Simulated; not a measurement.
SiC₁₆: single-point calculation (part 3 of 4)

SiC₁₆ (slab, 17 atoms in the cell); DFT PBE+D3(BJ), scalar-relativistic, plane waves, PAW, PAW set soft_1, spin-polarised; cutoff 420 eV, 6×6×1 k-mesh, Gaussian smearing of 0.05 eV, collinear spins. The structure derives from a Materials Project entry.

Geometry of the input (Å; fractional positions):
```
4.9299  0.0000  0.0000
0.0000  4.4224  0.0000
0.0000  0.0000  22.6937
C  0.2500  0.4155  0.1763
C  0.7500  0.4155  0.1763
C  0.0000  0.5196  0.2002
C  0.5000  0.5196  0.2002
C  0.0000  0.7272  0.2481
C  0.5000  0.7272  0.2481
C  0.2500  0.8313  0.2720
C  0.7500  0.8313  0.2720
C  0.2500  0.0442  0.3199
C  0.7500  0.0442  0.3199
C  0.0000  0.1501  0.3426
C  0.5000  0.1501  0.3426
C  0.0000  0.3780  0.3901
C  0.5000  0.3780  0.3901
C  0.2500  0.4764  0.4095
C  0.7500  0.4764  0.4095
Si 0.5000  0.7264  0.5594
```

What the program printed, continued:
```
SCF iter  35: F=-4635.885212 eV  HF=-4636.582797 eV  |F-HF|=6.98e-1  |Δ(HF+E_count)|=   2.97e-2  Δρ=6.58e-3 (↑6.58e-3 ↓4.24e-3)  dr2=5.63e-1  dr2_m=1.18e-1  M=-1.292 μB ∫|m|=3.855 μB  β_m=0.03  ethr=1.61e-4  p=0.201 e·Å  D=7.36e-2 V/Å  ΔV_dip=-1.67 eV  dr2_dipole=3.17e-1  V_vac-E_F(+/−)=4.25/5.92 eV  ⟨swp⟩=1.7  Hψ=1730  notcnv=0  defer=344  recentre
SCF iter  36: F=-4636.291013 eV  HF=-4636.579240 eV  |F-HF|=2.88e-1  |Δ(HF+E_count)|=   3.56e-3  Δρ=6.04e-3 (↑6.04e-3 ↓4.35e-3)  dr2=2.96e-1  dr2_m=1.11e-1  M=-1.155 μB ∫|m|=3.903 μB  β_m=0.05  ethr=1.61e-4  p=0.203 e·Å  D=7.44e-2 V/Å  ΔV_dip=-1.69 eV  dr2_dipole=1.51e-1  V_vac-E_F(+/−)=4.26/5.94 eV  ⟨swp⟩=1.8  Hψ=1675  notcnv=0  defer=343
SCF iter  37: F=-4636.252405 eV  HF=-4636.594842 eV  |F-HF|=3.42e-1  |Δ(HF+E_count)|=   1.56e-2  Δρ=5.99e-3 (↑5.99e-3 ↓4.16e-3)  dr2=3.18e-1  dr2_m=1.07e-1  M=-1.172 μB ∫|m|=3.983 μB  β_m=0.08  ethr=1.61e-4  p=0.201 e·Å  D=7.35e-2 V/Å  ΔV_dip=-1.67 eV  dr2_dipole=1.78e-1  V_vac-E_F(+/−)=4.26/5.93 eV  ⟨swp⟩=1.0  Hψ=1319  notcnv=0  defer=343
SCF iter  38: F=-4636.194255 eV  HF=-4636.626410 eV  |F-HF|=4.32e-1  |Δ(HF+E_count)|=   3.16e-2  Δρ=6.30e-3 (↑6.30e-3 ↓4.00e-3)  dr2=3.75e-1  dr2_m=1.07e-1  M=-1.153 μB ∫|m|=4.181 μB  β_m=0.17  ethr=1.61e-4  p=0.203 e·Å  D=7.41e-2 V/Å  ΔV_dip=-1.68 eV  dr2_dipole=2.20e-1  V_vac-E_F(+/−)=4.24/5.92 eV  ⟨swp⟩=1.5  Hψ=1341  notcnv=0  defer=343
SCF iter  39: F=-4636.019046 eV  HF=-4636.719670 eV  |F-HF|=7.01e-1  |Δ(HF+E_count)|=   9.33e-2  Δρ=6.20e-3 (↑6.20e-3 ↓3.28e-3)  dr2=5.97e-1  dr2_m=8.34e-2  M=-1.150 μB ∫|m|=4.731 μB  β_m=0.33  ethr=1.61e-4  p=0.189 e·Å  D=6.90e-2 V/Å  ΔV_dip=-1.57 eV  dr2_dipole=2.63e-1  V_vac-E_F(+/−)=4.29/5.86 eV  ⟨swp⟩=2.3  Hψ=2130  notcnv=0  defer=341
SCF iter  40: F=-4636.330071 eV  HF=-4636.725510 eV  |F-HF|=3.95e-1  |Δ(HF+E_count)|=   5.84e-3  Δρ=5.24e-3 (↑5.24e-3 ↓2.91e-3)  dr2=3.38e-1  dr2_m=6.48e-2  M=-1.626 μB ∫|m|=5.023 μB  β_m=0.72  ethr=1.61e-4  p=0.142 e·Å  D=5.21e-2 V/Å  ΔV_dip=-1.18 eV  dr2_dipole=1.91e-1  V_vac-E_F(+/−)=4.52/5.71 eV  ⟨swp⟩=3.3  Hψ=2844  notcnv=0  defer=345
SCF iter  41: F=-4634.625502 eV  HF=-4636.875990 eV  |F-HF|=2.25e0  |Δ(HF+E_count)|=   1.50e-1  Δρ=5.94e-3 (↑5.94e-3 ↓3.36e-3)  dr2=1.55e0  dr2_m=6.04e-2  M=-2.000 μB ∫|m|=6.079 μB  ethr=1.47e-6  p=0.126 e·Å  D=4.59e-2 V/Å  ΔV_dip=-1.04 eV  dr2_dipole=8.82e-1  V_vac-E_F(+/−)=4.47/5.51 eV  ⟨swp⟩=25.6  Hψ=19252  notcnv=0
Mixer restart at iter 41: flushing history
iteration 41: the SCF's residuals had fallen too slowly under its mixing. It goes on by minimising its free energy, and can end on another state than longer mixing would; under `scf.algorithm: density_mixing` no SCF does so, but by `scf.convergence.dm_fallback`
SCF iter  42: F=—  HF=-4636.930891 eV  |F-HF|=—  |Δ(HF+E_count)|=   5.49e-2  Δρ=3.23e-3 (↑3.23e-3 ↓2.86e-3)  dr2=1.52e0  dr2_m=1.30e-2  M=-2.159 μB ∫|m|=5.615 μB  ethr=1.47e-6  p=0.053 e·Å  D=1.94e-2 V/Å  ΔV_dip=-0.44 eV  dr2_dipole=9.94e-1  V_vac-E_F(+/−)=4.72/5.16 eV  ⟨swp⟩=18.3  Hψ=16370  notcnv=0
SCF iter  43: F=—  HF=-4636.971114 eV  |F-HF|=—  |Δ(HF+E_count)|=   4.02e-2  Δρ=4.64e-4 (↑4.58e-4 ↓4.64e-4)  dr2=6.70e-3  dr2_m=5.22e-4  M=-2.643 μB ∫|m|=6.598 μB  ethr=1.47e-6  p=0.024 e·Å  D=8.71e-3 V/Å  ΔV_dip=-0.20 eV  dr2_dipole=1.54e-3  V_vac-E_F(+/−)=4.59/4.79 eV  ⟨swp⟩=13.8  Hψ=12654  notcnv=0
SCF iter  44: F=—  HF=-4636.971148 eV  |F-HF|=—  |Δ(HF+E_count)|=   3.40e-5  Δρ=8.60e-5 (↑5.06e-5 ↓8.60e-5)  dr2=6.42e-5  dr2_m=1.14e-5  M=-2.637 μB ∫|m|=6.668 μB  ethr=1.47e-6  p=0.031 e·Å  D=1.12e-2 V/Å  ΔV_dip=-0.25 eV  dr2_dipole=1.15e-6  V_vac-E_F(+/−)=4.56/4.81 eV  ⟨swp⟩=10.0  Hψ=10203  notcnv=0
SCF iter  45: F=—  HF=-4636.971148 eV  |F-HF|=—  |Δ(HF+E_count)|=   1.40e-7  Δρ=1.30e-5 (↑1.30e-5 ↓9.00e-6)  dr2=1.84e-6  dr2_m=2.28e-7  M=-2.639 μB ∫|m|=6.673 μB  ethr=9.44e-8  p=0.030 e·Å  D=1.10e-2 V/Å  ΔV_dip=-0.25 eV  dr2_dipole=2.73e-9  V_vac-E_F(+/−)=4.56/4.81 eV  ⟨swp⟩=5.6  Hψ=6690  notcnv=0
SCF iter  46: F=—  HF=-4636.971148 eV  |F-HF|=—  |Δ(HF+E_count)|=   1.00e-7  Δρ=2.32e-6 (↑1.57e-6 ↓2.32e-6)  dr2=6.50e-8  dr2_m=6.23e-9  M=-2.639 μB ∫|m|=6.674 μB  ethr=1.47e-10  p=0.030 e·Å  D=1.10e-2 V/Å  ΔV_dip=-0.25 eV  dr2_dipole=7.09e-11  V_vac-E_F(+/−)=4.56/4.81 eV  ⟨swp⟩=9.0  Hψ=12036  notcnv=0
SCF iter  47: F=-4636.971148 eV  HF=-4636.971148 eV  |F-HF|=3.60e-9  |Δ(HF+E_count)|=   7.32e-9  Δρ=5.59e-7 (↑5.59e-7 ↓4.31e-7)  dr2=4.73e-9  dr2_m=6.66e-10  M=-2.639 μB ∫|m|=6.674 μB  ethr=9.56e-11  p=0.030 e·Å  D=1.10e-2 V/Å  ΔV_dip=-0.25 eV  dr2_dipole=7.44e-11  V_vac-E_F(+/−)=4.56/4.81 eV  ⟨swp⟩=6.6  Hψ=9906  notcnv=0
SCF iter  48: F=-4636.971148 eV  HF=-4636.971148 eV  |F-HF|=3.57e-9  |Δ(HF+E_count)|=  2.73e-12  Δρ=5.59e-7 (↑5.59e-7 ↓4.31e-7)  dr2=4.73e-9  dr2_m=6.66e-10  M=-2.639 μB ∫|m|=6.674 μB  ethr=6.95e-12  p=0.030 e·Å  D=1.10e-2 V/Å  ΔV_dip=-0.25 eV  dr2_dipole=7.44e-11  V_vac-E_F(+/−)=4.56/4.81 eV  ⟨swp⟩=5.8  Hψ=9985  notcnv=0
SCF 1 converged in 48 iterations: F = -4636.971148 eV  dr2 = 4.73e-9
  greatest PAW one-centre occupation: 0.760 electrons in one spin orbital (limit 2), on the Si atom at site 16 (counted from 0), in its partial waves of l = 0
```

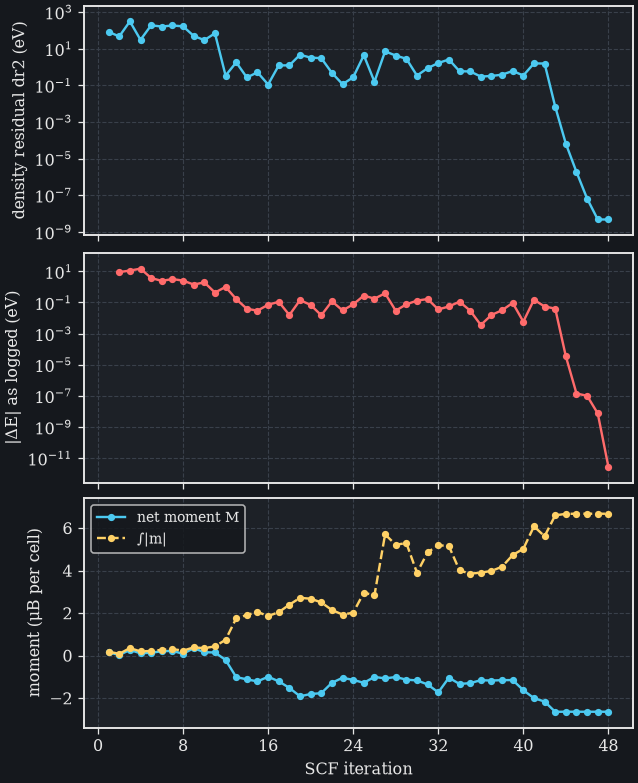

*Convergence of the self-consistent field: density residual dr2, size of the energy change and magnetic moment against the SCF iteration.*

The residual falls unevenly and jumps up by a factor of two or more 11 times on the way down. The net moment goes from 0.2 to −2.6 μB per cell.

```
at 4 of the mixer's solves, the last at iteration 29, it left a direction of its history that read negative out of its fit and stepped the other way along it
WARN: The output density's exchange-correlation potential varies sharply where the density is thin. Do not read a vacuum level from v_tot or v_xc, or from such a field of the output density. On a cell that repeats whose density bears no net charge and no dipole along the vacuum's axis use v_es (v_loc + v_h of the components); under efield.dipole_correction with no amplitude use v_es + v_field, which holds any external_charges[].barrier, or the levels of the report's work_function block, which leave it out; under a non-zero efield.amplitude the vacuum is tilted and has no level; on a cell that repeats and bears such a dipole with no correction it is tilted too, and efield.dipole_correction with no amplitude gives each side of its ramp a level where efield: is served; in a cell that repeats whose density bears a net charge (total_charge, or a fill off its count) it is curved and has none; of a slab under crystal.periodic whose density bears no net charge use v_es, which has a level on each side, short of where the two are joined; of another it falls or rises all the way out and has none; of a slab beside external_charges read slab_vacuum_level instead, which it has where they leave it neutral. The grid or the basis barely resolves most such structure, and the values can differ between equally converged runs; as a rule a tighter scf.convergence.dr2_threshold does not remove it. Where the density itself ripples (under the LDA too) a higher basis.ecutwfc lessens it. The files hold the spikes' plane waves up to the density's cutoff. Files: v_tot_of_output_density and the like, and their columns of v_z.tsv (output.write_potential); v_xc_of_output_density and the like, and their columns of v_comp_z.tsv (output.write_potential_components). Measured: with its Gaussian average of σ = 0.25 Å subtracted twice, the exchange-correlation potential is over 0.1 eV at 582 of the grid points where the equally averaged density (valence and model cores) is under 1e-3 e/Å³, and 0.566 eV at the most among them, at an averaged density of 8.9e-4 e/Å³. The input density's (outcome.potential() and, of a run that writes arrays, v_tot and v_xc) is over 0.1 eV, so measured, at 585 points of its own thin density, 0.566 eV at the most. See output.write_potential in the manual, Limitations
SCF converged after 48 iterations
Magnetization: -2.6393 μB (32.6803 up, 35.3197 down)
Absolute magnetization: 6.6849 μB (∫|ρ↑−ρ↓|, with the PAW one-centre terms)
Spin contamination: 1.7437 ħ² per cell (⟨S²⟩ above its minimum at these occupations)
Per-site moments (μB) at R_I (Å): [(-0.4324866822148439, 0.5870439067666761), (-0.4324866822148439, 0.587043906766676), (0.0031262924767846132, 0.5870406084232294), (0.003126539670683896, 0.5870406084232294), (-0.05425357520084234, 0.5870406084232294), (-0.05426863788461989, 0.5870406084232294), (0.002375708082043388, 0.587043906766676), (0.0023757080820434, 0.5870439067666758), (-0.00413992346825693, 0.583967833040993), (-0.004139923468256938, 0.5839678330409929), (-0.049651751957304195, 0.5839678330409929), (-0.04415113268895919, 0.583967833040993), (0.0065889876096587585, 0.5691573481314635), (0.010683552660260205, 0.5691573481314636), (-0.3424040317147872, 0.5691573481314636), (-0.3424040317147866, 0.5691573481314635), (1.295993442968608, 1.5599559485999008)]
Free energy (F): -4636.971148 eV
Harris-Foulkes:  -4636.971148 eV  (|F-HF|=3.57e-9)
Internal energy: -4636.969278 eV  (E = F + TS)
E sigma→0 (E₀):  -4636.970213 eV
Entropy (-TS):   -0.001870 eV (-0.110 meV/atom)
Fermi energy:    -0.909644 eV
Dipole field:    D = 0.010987 V/Å  (p = 0.030042 e·Å, saw-weighted, corrected)
Work function:   Φ+ = 4.5610 eV   Φ− = 4.8103 eV
Levels:          The Fermi level and band energies are counted from a zero that moves with the ramp; work functions are not
--- Per-component energies (eV) ---
  E_band       = -627.986669
  E_kinetic    = 1430.865450
  E_local      = -34805.863582  (includes V_loc(G=0)·N_el)
  E_nonlocal   = 400.516981
  E_hartree    = 16713.569201
  E_xc         = -796.355777
  E_vxc        = -957.115472  (∫ρ·V_xc dr)
  E_paw        = -2110.511147  (= ΣΔE_a)
  E_vpaw       = -124.512099  (= ΣTr[D̂ρ^β])
  E_aug_tail   = 0.000311  (compensation charges beyond the density's cutoff)
  E_efield     = 0.000165  (sawtooth field / dipole correction)
  E_vefield    = 0.973909  (∫n·V_field dr)
  E_ewald      = 14532.845537
  E_disp       = -2.036418  (pairwise vdW)
  E_smearing   = -0.001870  (= −TS)
  E_closure    = -0.000000  (closes the sum)
  Σ components = -4636.971148   (vs F -4636.971148, Δ=0.00e0)
--- Forces (eV/Å), atoms counted from 1 ---
  atom   1  C      0.00019181     1.67934191     2.00590485
  atom   2  C     -0.00019181     1.67934191     2.00590485
  atom   3  C      0.00000000    -2.16327480    -2.58224555
  atom   4  C      0.00000000    -2.16082153    -2.57999313
  atom   5  C      0.00000000     0.69132212     0.87541004
  atom   6  C      0.00000000     0.69346629     0.87927712
  atom   7  C     -0.00796763    -0.15013487    -0.21405456
  atom   8  C      0.00796763    -0.15013487    -0.21405456
  atom   9  C      0.02092029    -0.09554604    -0.17228639
  atom  10  C     -0.02092029    -0.09554604    -0.17228639
  atom  11  C      0.00000000     0.31561180     0.25041115
  atom  12  C      0.00000000     0.33056836     0.21290708
  atom  13  C      0.00000000    -0.41540444    -0.43510856
  atom  14  C      0.00000000    -0.65302156    -0.73365520
  atom  15  C      0.23582765     0.32485389     0.80786109
  atom  16  C     -0.23582765     0.32485389     0.80786109
  atom  17  Si     0.00000000    -0.15546855    -0.74186660
  max |Σ_I F_I| component: 1.37e-5 eV/Å
--- Band table (eV; the first three rows and the last of 32) ---
  k-point 0 ↑: bands = ["-20.0913", "-18.9627", "-17.3177", "-15.8709", "-15.8082", "-15.4962", "-15.2020", "-14.1966", "-13.2411", "-13.0605", "-12.0468", "-11.8941", "-11.6175", "-9.0550", "-8.7959", "-8.3643", "-8.0236", "-7.5720", "-7.3655", "-7.0810", "-6.9827", "-6.3635", "-5.8720", "-5.8440", "-5.3036", "-4.3084", "-4.2383", "-3.3434", "-3.2063", "-2.8041", "-1.4231", "-0.8446", "-0.6791", "-0.6790", "-0.3166", "-0.1816", "0.0297", "0.1471", "0.2466", "0.7139", "1.0759", "1.3747", "2.1865", "3.0533", "3.7922", "3.9983", "4.3832", "4.8578", "4.9729", "5.4215", "5.7729", "6.4485"]
  k-point 1 ↑: bands = ["-20.0452", "-18.9620", "-17.3601", "-15.8363", "-15.7782", "-15.5319", "-15.2020", "-14.1951", "-13.2698", "-13.0866", "-12.0433", "-11.9190", "-11.6400", "-9.0371", "-8.7979", "-8.3590", "-7.9740", "-7.9344", "-7.5614", "-7.0709", "-6.7534", "-6.3636", "-5.8611", "-5.5492", "-5.3100", "-4.3139", "-4.0478", "-3.4946", "-3.3437", "-2.8620", "-1.3576", "-0.8112", "-0.7218", "-0.6733", "-0.6455", "-0.3003", "0.0340", "0.1006", "0.2761", "0.9370", "1.2944", "1.5033", "2.2466", "3.2861", "3.9870", "4.2182", "4.7364", "4.8604", "5.1025", "5.6579", "6.0771", "6.3564"]
  k-point 2 ↑: bands = ["-19.9428", "-18.9705", "-17.4464", "-15.7603", "-15.7146", "-15.6001", "-15.2075", "-14.1973", "-13.3297", "-13.1371", "-12.0395", "-11.9667", "-11.6842", "-8.9949", "-8.8023", "-8.4986", "-8.3490", "-7.8234", "-7.5398", "-7.0503", "-6.8691", "-6.3643", "-5.8458", "-5.3231", "-5.0328", "-4.3248", "-3.7486", "-3.6073", "-3.5825", "-2.9851", "-1.5357", "-1.2078", "-0.7611", "-0.6310", "-0.5906", "-0.2864", "-0.1211", "0.1646", "0.3329", "1.3120", "1.7245", "1.7936", "2.3682", "3.8170", "4.2826", "4.5856", "4.9003", "5.0812", "5.6139", "5.9047", "6.2086", "6.6336"]
  k-point 15 ↓: bands = ["-18.9305", "-18.9224", "-18.1959", "-18.1787", "-16.8314", "-16.8196", "-15.0447", "-15.0349", "-11.9443", "-11.9336", "-10.3968", "-10.3844", "-10.2219", "-10.2165", "-9.1376", "-9.1293", "-8.6426", "-8.6298", "-7.7020", "-7.6969", "-7.4655", "-7.4579", "-6.5258", "-6.5229", "-6.1121", "-5.9613", "-5.9488", "-4.0303", "-4.0266", "-3.3515", "-3.3513", "-2.4632", "-2.4602", "-2.3002", "-2.2895", "-0.3566", "0.2133", "0.8126", "0.8177", "1.0683", "2.8946", "2.9183", "4.3998", "5.1553", "5.1805", "5.8209", "6.0300", "6.0466", "6.0942", "6.6508", "6.6702", "6.7795"]
--- Löwdin populations: 17 sites ---
  site symbol       q [e]    m [muB]
     0      C      3.9236    -1.2250
     1      C      3.9236    -1.2250
     2      C      3.9881     0.1136
     3      C      3.9880     0.1135
     4      C      3.9601    -0.1199
     5      C      3.9603    -0.1198
     6      C      3.9560     0.0194
     7      C      3.9560     0.0194
     8      C      3.9642     0.0017
     9      C      3.9642     0.0017
    10      C      3.9475    -0.1100
    11      C      3.9511    -0.0984
    12      C      3.9832     0.0974
    13      C      3.9805     0.0999
    14      C      3.9561    -1.0077
    15      C      3.9561    -1.0077
    16     Si      3.9683     1.8528
  spilling = 0.009899 (of n_electrons = 68.000000)
```

The PBE+D3(BJ) single point behind this (17 atoms in its input) needed 6.5 min of wall time on 2 threads of Intel Xeon Platinum 8259CL (Skylake/Cascade Lake), with a peak memory of 1.9 GiB. Command: `dft run input.yaml --threads 2 --pin off --max-ram 6144MiB --backend cpu --events-out ev --progress --plain --runs-dir out`. The host was shared, so the time is rough. The program was a development build.
